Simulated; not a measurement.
Input structure:

```yaml
crystal:
  lattice:
    - [5.89775, 0.00000, 0.00000]
    - [0.00000, 5.89775, 0.00000]
    - [0.00000, 0.00000, 5.89775]
  atoms:
    - { symbol: Ge, position: [0.00000, 0.00000, 0.00000] }
    - { symbol: Se, position: [0.50000, 0.00000, 0.00000] }
    - { symbol: Ge, position: [0.00000, 0.50000, 0.50000] }
    - { symbol: Se, position: [0.50000, 0.50000, 0.50000] }
    - { symbol: Ge, position: [0.50000, 0.00000, 0.50000] }
    - { symbol: Se, position: [0.00000, 0.00000, 0.50000] }
    - { symbol: Ge, position: [0.50000, 0.50000, 0.00000] }
    - { symbol: Se, position: [0.00000, 0.50000, 0.00000] }
```

Summarise the structure in words.

It has the composition GeSe. It belongs to space group Fm-3m (No. 225) and has a face-centred cubic lattice. It belongs to the family called rock salt (NaCl type). One cell contains 4 Ge, 4 Se, 8 atoms in all. The polyhedra are GeSe6 octahedra; they share corners and edges. The neighbours of Ge are six Se in an octahedral arrangement at 2.95 Å. Se bonds to six Ge in an octahedral arrangement at 2.95 Å. The bonds build a three-dimensional framework.

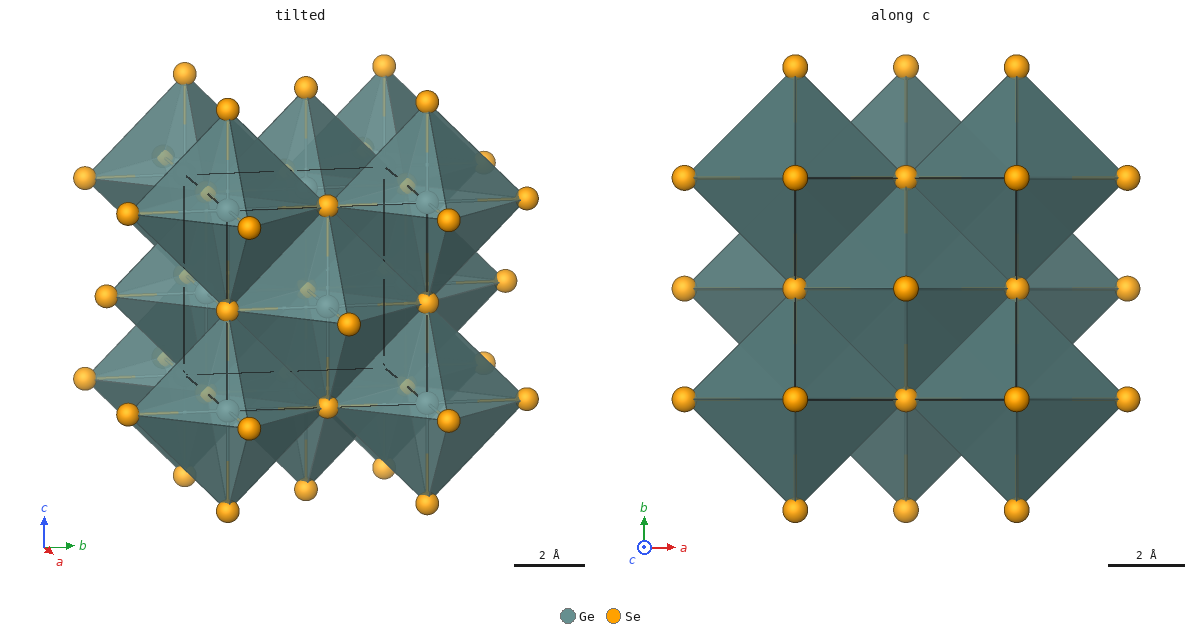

The image is a polyhedral drawing of a crystal, viewed slightly off an axis and along the c axis. Lines trace the edges of the conventional unit cell. Some atoms of the next cells are drawn as well.

Provenance: a structure listed in the Materials Project. The cell was then strained or its atoms displaced on purpose. The program was used for an electronic-structure calculation on it.

At this level of theory the cell isn't at rest (stretched, at -9 GPa), so its distances can differ from those at equilibrium, the more so the softer the solid.

Run time: the LDA single point behind this (2 atoms in its input) took 3.4 s (wall time) on one thread (processor not recorded). The program was a development build.
